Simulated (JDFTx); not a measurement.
**Li3Sb: geometry relaxation (part 1 of 2)**

- system: Li3Sb (4 atoms in the cell)
- method: Kohn-Sham DFT of a periodic cell, r2SCAN, SG15-PBE-1.2, no spin polarisation (JDFTx 1.7.0 (patched build))

The structure derives from a Materials Project entry.

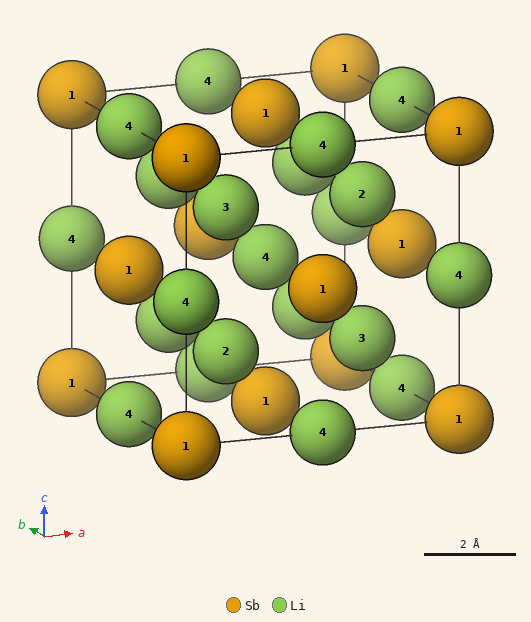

Fig. 1: The input geometry (spheres-only view of the cell 4 times as large as that of the calculation, set on its symmetry axes, seen slightly off an axis; atoms are numbered from 1 in the order of the input). An atom can appear more than once, as a periodic image.

Key numbers

| quantity | value |
| --- | --- |
| outcome | converged |
| space group (tolerance 0.01 Å) | Fm-3m (225) |
| electrons treated | 24 |
| free energy | −2495.9001 eV |
| gap on the k-point mesh | 1.24 eV |
| pressure | 0.00 GPa |
| final volume | 69.09 Å³ |
| largest force (length of the vector) at the end | under 0.001 eV/Å |
| final cell | a = 4.606 Å, b = 4.606 Å, c = 4.606 Å, α = 60.00°, β = 60.00°, γ = 60.00° |
| hardware | 2 threads of Arm Neoverse V2, 24 GiB of memory available, shared host |

Points of doubt noted for this run: coarse mesh; metagga forces on grid.

Input
```
include Li3Sb.lattice
coords-type Lattice
include Li3Sb.ionpos

ion-species pseudo/Sb.upf
ion-species pseudo/Li.upf
elec-cutoff 40 320
elec-ex-corr mgga-x-r2scan mgga-c-r2scan
kpoint-folding 4 4 4
elec-smearing Fermi 0.0018374661
elec-n-bands 18
electronic-SCF nIterations 100 energyDiffThreshold 1e-09
electronic-minimize nIterations 30 energyDiffThreshold 1e-7
forces-output-coords Cartesian
lattice-minimize nIterations 40 energyDiffThreshold 1e-6

dump-name run.$VAR
dump End Ecomponents EigStats BandEigs Kpoints Forces Stress ElecDensity KEdensity
```

File Li3Sb.lattice
```
lattice \
    0.0000000000     6.1840556777     6.1840556777 \
    6.1840556777     0.0000000000     6.1840556777 \
    6.1840556777     6.1840556777     0.0000000000
```

File Li3Sb.ionpos
```
ion Sb     0.0000000000     0.0000000000     0.0000000000 1
ion Li     0.2500000000     0.2500000000     0.2500000000 1
ion Li     0.7500000000     0.7500000000     0.7500000000 1
ion Li     0.5000000000     0.5000000000     0.5000000000 1
```

Launched with:
```bash
jdftx -c 2 -i Li3Sb.in -o Li3Sb.out
```

Log
```
*************** JDFTx 1.7.0 (patched build) ***************

Input parsed successfully to the following command list (including defaults):
[... the input with its defaults ...]

---------- Setting up symmetries ----------

Found 48 point-group symmetries of the bravais lattice
Found 48 space-group symmetries with basis
Applied RMS atom displacement 0 bohrs to make symmetries exact.

---------- Initializing the Grid ----------
R =
[            0      6.18406      6.18406  ]
[      6.18406            0      6.18406  ]
[      6.18406      6.18406            0  ]
unit cell volume = 472.988
G =
[  -0.508015   0.508015   0.508015  ]
[   0.508015  -0.508015   0.508015  ]
[   0.508015   0.508015  -0.508015  ]
Minimum fftbox size, Smin = [  72  72  72  ]
Chosen fftbox size, S = [  72  72  72  ]

---------- Initializing tighter grid for wavefunction operations ----------
R =
[            0      6.18406      6.18406  ]
[      6.18406            0      6.18406  ]
[      6.18406      6.18406            0  ]
unit cell volume = 472.988
G =
[  -0.508015   0.508015   0.508015  ]
[   0.508015  -0.508015   0.508015  ]
[   0.508015   0.508015  -0.508015  ]
Minimum fftbox size, Smin = [  52  52  52  ]
Chosen fftbox size, S = [  54  54  54  ]

---------- Exchange Correlation functional ----------
Initialized LibXC exchange functional 'Re-regularized SCAN exchange by Furness et al'
Initialized LibXC correlation functional 'Re-regularized SCAN correlation by Furness et al'

---------- Setting up pseudopotentials ----------
Width of ionic core gaussian charges (only for fluid interactions / plotting) set to 0

Reading pseudopotential file 'pseudo/Sb.upf':
  'Sb' pseudopotential, 'PBE' functional
  Generated using ONCVPSP code by D. R. Hamann
  15 valence electrons, 0 orbitals, 6 projectors, 602 radial grid points, with lMax = 2
  Core radius for overlap checks: 2.77 bohrs.

Reading pseudopotential file 'pseudo/Li.upf':
  'Li' pseudopotential, 'PBE' functional
  Generated using ONCVPSP code by D. R. Hamann
  3 valence electrons, 0 orbitals, 4 projectors, 602 radial grid points, with lMax = 1
  Core radius for overlap checks: 1.63 bohrs.

Initialized 2 species with 4 total atoms.

Folded 1 k-points by 4x4x4 to 64 k-points.

---------- Setting up k-points, bands, fillings ----------
Reduced to 8 k-points under symmetry.
Computing the number of bands and number of electrons
Calculating initial fillings.
nElectrons:  24.000000   nBands: 18   nStates: 8

----- Setting up reduced wavefunction bases (one per k-point) -----
average nbasis = 5715.422 , ideal nbasis = 5715.236

---------- Setting up ewald sum ----------
Optimum gaussian width for ewald sums = 2.502259 bohr.
Real space sum over 1331 unit cells with max indices [  5  5  5  ]
Reciprocal space sum over 3375 terms with max indices [  7  7  7  ]

---------- Allocating electronic variables ----------
Initializing wave functions:  (No orbitals for LCAO)  bandwidth-limited random numbers

--------- Lattice Minimization ---------

Setting the auxilliary hamiltonian equal to the subspace hamiltonian.

-------- Electronic minimization -----------
Will mix electronic and kinetic density at each iteration.
	FillingsUpdate:  mu: +0.729018978  nElectrons: 24.000000
	FillingsUpdate:  mu: -0.000000000  nElectrons: 24.000000
SCF: Cycle:  0   F: -81.000684569349573   dF: -3.161e+01   |Residual|: 4.712e+00   |deigs|: 1.649e+00
	FillingsUpdate:  mu: -0.000000000  nElectrons: 24.000000
SCF: Cycle:  1   F: -85.668389841890360   dF: -4.668e+00   |Residual|: 6.537e+00   |deigs|: 3.155e-01
	FillingsUpdate:  mu: -1.488843140  nElectrons: 24.000000
SCF: Cycle:  2   F: +42.568944002723200   dF: +1.282e+02   |Residual|: 5.401e+01   |deigs|: 8.038e+00
	FillingsUpdate:  mu: -0.047608806  nElectrons: 24.000000
SCF: Cycle:  3   F: -78.769265457072379   dF: -1.213e+02   |Residual|: 1.264e+01   |deigs|: 7.946e+00
	FillingsUpdate:  mu: -0.000000000  nElectrons: 24.000000
SCF: Cycle:  4   F: -83.494426495401115   dF: -4.725e+00   |Residual|: 1.018e+01   |deigs|: 6.559e-02
	FillingsUpdate:  mu: -0.000000000  nElectrons: 24.000000
SCF: Cycle:  5   F: -88.897608212477365   dF: -5.403e+00   |Residual|: 5.920e+00   |deigs|: 6.352e-01
	FillingsUpdate:  mu: +0.303405718  nElectrons: 24.000000
SCF: Cycle:  6   F: -91.439506039041376   dF: -2.542e+00   |Residual|: 3.718e+00   |deigs|: 6.473e-01
	FillingsUpdate:  mu: +0.238797892  nElectrons: 24.000000
SCF: Cycle:  7   F: -91.554053464322479   dF: -1.145e-01   |Residual|: 4.644e+00   |deigs|: 1.758e-01
	FillingsUpdate:  mu: +0.244443371  nElectrons: 24.000000
SCF: Cycle:  8   F: -91.513736110434891   dF: +4.032e-02   |Residual|: 7.785e+00   |deigs|: 6.259e-02
	FillingsUpdate:  mu: +0.260380162  nElectrons: 24.000000
SCF: Cycle:  9   F: -91.183059369628864   dF: +3.307e-01   |Residual|: 1.229e+01   |deigs|: 1.057e-01
	FillingsUpdate:  mu: +0.276384667  nElectrons: 24.000000
SCF: Cycle: 10   F: -86.098873446142548   dF: +5.084e+00   |Residual|: 3.345e+01   |deigs|: 2.604e-01
	FillingsUpdate:  mu: +0.265200710  nElectrons: 24.000000
SCF: Cycle: 11   F: -87.810731973686728   dF: -1.712e+00   |Residual|: 3.882e+01   |deigs|: 7.487e-02
	FillingsUpdate:  mu: +0.300000000  nElectrons: 24.000000
SCF: Cycle: 12   F: -86.256177622495969   dF: +1.555e+00   |Residual|: 3.440e+01   |deigs|: 1.070e-01
	FillingsUpdate:  mu: +0.346898157  nElectrons: 24.000000
SCF: Cycle: 13   F: -91.570512655748104   dF: -5.314e+00   |Residual|: 6.793e-01   |deigs|: 3.229e-01
	FillingsUpdate:  mu: +0.300000000  nElectrons: 24.000000
SCF: Cycle: 14   F: -91.665094169200088   dF: -9.458e-02   |Residual|: 1.148e+00   |deigs|: 7.985e-02
	FillingsUpdate:  mu: +0.278311487  nElectrons: 24.000000
SCF: Cycle: 15   F: -91.696670399243345   dF: -3.158e-02   |Residual|: 4.403e-01   |deigs|: 6.434e-02
	FillingsUpdate:  mu: +0.266911320  nElectrons: 24.000000
SCF: Cycle: 16   F: -91.709112913678268   dF: -1.244e-02   |Residual|: 3.057e-01   |deigs|: 1.872e-02
	FillingsUpdate:  mu: +0.250260514  nElectrons: 24.000000
SCF: Cycle: 17   F: -91.721632827990092   dF: -1.252e-02   |Residual|: 2.648e-01   |deigs|: 3.567e-02
	FillingsUpdate:  mu: +0.256315492  nElectrons: 24.000000
SCF: Cycle: 18   F: -91.719391073263026   dF: +2.242e-03   |Residual|: 2.260e-01   |deigs|: 1.358e-02
	FillingsUpdate:  mu: +0.255359390  nElectrons: 24.000000
SCF: Cycle: 19   F: -91.720874605353217   dF: -1.484e-03   |Residual|: 1.760e-01   |deigs|: 4.441e-03
	FillingsUpdate:  mu: +0.254131142  nElectrons: 24.000000
SCF: Cycle: 20   F: -91.722126819721495   dF: -1.252e-03   |Residual|: 9.534e-02   |deigs|: 5.545e-03
	FillingsUpdate:  mu: +0.253459655  nElectrons: 24.000000
SCF: Cycle: 21   F: -91.722512977180315   dF: -3.862e-04   |Residual|: 2.510e-02   |deigs|: 3.420e-03
	FillingsUpdate:  mu: +0.252989908  nElectrons: 24.000000
SCF: Cycle: 22   F: -91.722573573841103   dF: -6.060e-05   |Residual|: 2.665e-03   |deigs|: 1.925e-03
	FillingsUpdate:  mu: +0.253264560  nElectrons: 24.000000
SCF: Cycle: 23   F: -91.722578988556492   dF: -5.415e-06   |Residual|: 1.518e-03   |deigs|: 3.306e-04
	FillingsUpdate:  mu: +0.253425940  nElectrons: 24.000000
SCF: Cycle: 24   F: -91.722580108657453   dF: -1.120e-06   |Residual|: 5.332e-04   |deigs|: 2.220e-04
	FillingsUpdate:  mu: +0.253464512  nElectrons: 24.000000
SCF: Cycle: 25   F: -91.722580255361194   dF: -1.467e-07   |Residual|: 1.207e-04   |deigs|: 5.404e-05
	FillingsUpdate:  mu: +0.253474852  nElectrons: 24.000000
SCF: Cycle: 26   F: -91.722580268127103   dF: -1.277e-08   |Residual|: 4.974e-05   |deigs|: 1.609e-05
	FillingsUpdate:  mu: +0.253478080  nElectrons: 24.000000
SCF: Cycle: 27   F: -91.722580269979247   dF: -1.852e-09   |Residual|: 2.440e-05   |deigs|: 5.696e-06
	FillingsUpdate:  mu: +0.253479542  nElectrons: 24.000000
SCF: Cycle: 28   F: -91.722580270370941   dF: -3.917e-10   |Residual|: 1.065e-05   |deigs|: 3.793e-06
	FillingsUpdate:  mu: +0.253479472  nElectrons: 24.000000
SCF: Cycle: 29   F: -91.722580270462700   dF: -9.176e-11   |Residual|: 5.710e-06   |deigs|: 9.615e-07
SCF: Converged (|Delta E|<1.000000e-09 for 2 iters).

Setting wave functions to eigenvectors of Hamiltonian
# Lattice vectors:
R =
[            0      6.18406      6.18406  ]
[      6.18406            0      6.18406  ]
[      6.18406      6.18406            0  ]
unit cell volume = 472.988

# Strain tensor in Cartesian coordinates:
[            0            0            0  ]
[            0            0            0  ]
[            0            0            0  ]

# Stress tensor in Cartesian coordinates [Eh/a0^3]:
[  1.63204e-05            0            0  ]
[            0  1.63204e-05            0  ]
[            0            0  1.63204e-05  ]

# Ionic positions in lattice coordinates:
ion Sb   0.000000000000000   0.000000000000000   0.000000000000000 1
ion Li   0.250000000000000   0.250000000000000   0.250000000000000 1
ion Li   0.750000000000000   0.750000000000000   0.750000000000000 1
ion Li   0.500000000000000   0.500000000000000   0.500000000000000 1

# Forces in Cartesian coordinates:
force Sb  -0.000000000000000   0.000000000000000   0.000000000000000 1
force Li  -0.000000000000000   0.000000000000000  -0.000000000000000 1
force Li   0.000000000000000   0.000000000000000   0.000000000000000 1
force Li   0.000000000000000  -0.000000000000000  -0.000000000000000 1

# Energy components:
   Eewald =      -58.4686910639275297
       EH =       21.7650845883127033
     Eloc =      -63.1205013807370960
      Enl =      -26.2062550143651904
      Exc =      -12.7063721852965585
       KE =       47.0141548065617556
-------------------------------------
     Etot =      -91.7225802494519371
       TS =        0.0000000210107665
-------------------------------------
        F =      -91.7225802704627000

LatticeMinimize: Iter:   0  F: -91.722580270462700  |grad|_K:  1.716e-03

-------- Electronic minimization -----------
Will mix electronic and kinetic density at each iteration.
	FillingsUpdate:  mu: +0.253479472  nElectrons: 24.000000
	FillingsUpdate:  mu: +0.253673849  nElectrons: 24.000000
SCF: Cycle:  0   F: -91.722582141188624   dF: -1.474e-06   |Residual|: 4.315e-03   |deigs|: 2.745e-07
	FillingsUpdate:  mu: +0.253634206  nElectrons: 24.000000
SCF: Cycle:  1   F: -91.722582995052619   dF: -8.539e-07   |Residual|: 2.354e-03   |deigs|: 1.815e-04
	FillingsUpdate:  mu: +0.253602731  nElectrons: 24.000000
SCF: Cycle:  2   F: -91.722583148046880   dF: -1.530e-07   |Residual|: 3.602e-04   |deigs|: 1.610e-04
	FillingsUpdate:  mu: +0.253610335  nElectrons: 24.000000
SCF: Cycle:  3   F: -91.722583167965084   dF: -1.992e-08   |Residual|: 2.352e-04   |deigs|: 2.828e-05
	FillingsUpdate:  mu: +0.253619175  nElectrons: 24.000000
SCF: Cycle:  4   F: -91.722583171346031   dF: -3.381e-09   |Residual|: 8.314e-05   |deigs|: 2.806e-05
	FillingsUpdate:  mu: +0.253618528  nElectrons: 24.000000
SCF: Cycle:  5   F: -91.722583171693472   dF: -3.474e-10   |Residual|: 3.783e-05   |deigs|: 4.527e-06
	FillingsUpdate:  mu: +0.253619759  nElectrons: 24.000000
SCF: Cycle:  6   F: -91.722583171772357   dF: -7.888e-11   |Residual|: 1.987e-05   |deigs|: 9.345e-07
SCF: Converged (|Delta E|<1.000000e-09 for 2 iters).

Setting wave functions to eigenvectors of Hamiltonian
LatticeMinimize: 	Wolfe criterion not satisfied: alpha: 1  (E-E0)/|gdotd0|: -0.985242  gdotd/gdotd0: 0.973927 (taking cubic step)

-------- Electronic minimization -----------
Will mix electronic and kinetic density at each iteration.
	FillingsUpdate:  mu: +0.253619759  nElectrons: 24.000000
	FillingsUpdate:  mu: +0.254008422  nElectrons: 24.000000
SCF: Cycle:  0   F: -91.722584623701991   dF: -5.905e-06   |Residual|: 8.664e-03   |deigs|: 4.953e-07
	FillingsUpdate:  mu: +0.253929258  nElectrons: 24.000000
SCF: Cycle:  1   F: -91.722588034034516   dF: -3.410e-06   |Residual|: 4.717e-03   |deigs|: 3.630e-04
	FillingsUpdate:  mu: +0.253866542  nElectrons: 24.000000
SCF: Cycle:  2   F: -91.722588649356084   dF: -6.153e-07   |Residual|: 7.300e-04   |deigs|: 3.212e-04
	FillingsUpdate:  mu: +0.253881633  nElectrons: 24.000000
SCF: Cycle:  3   F: -91.722588728965775   dF: -7.961e-08   |Residual|: 4.761e-04   |deigs|: 5.637e-05
	FillingsUpdate:  mu: +0.253899156  nElectrons: 24.000000
SCF: Cycle:  4   F: -91.722588742370476   dF: -1.340e-08   |Residual|: 1.681e-04   |deigs|: 5.575e-05
	FillingsUpdate:  mu: +0.253897899  nElectrons: 24.000000
SCF: Cycle:  5   F: -91.722588743765556   dF: -1.395e-09   |Residual|: 7.620e-05   |deigs|: 8.964e-06
	FillingsUpdate:  mu: +0.253900426  nElectrons: 24.000000
SCF: Cycle:  6   F: -91.722588744107384   dF: -3.418e-10   |Residual|: 3.988e-05   |deigs|: 1.947e-06
	FillingsUpdate:  mu: +0.253900724  nElectrons: 24.000000
SCF: Cycle:  7   F: -91.722588744215543   dF: -1.082e-10   |Residual|: 1.031e-05   |deigs|: 1.693e-06
SCF: Converged (|Delta E|<1.000000e-09 for 2 iters).

Setting wave functions to eigenvectors of Hamiltonian
LatticeMinimize: 	Wolfe criterion not satisfied: alpha: 3  (E-E0)/|gdotd0|: -2.87756  gdotd/gdotd0: 0.917428 (taking cubic step)
```
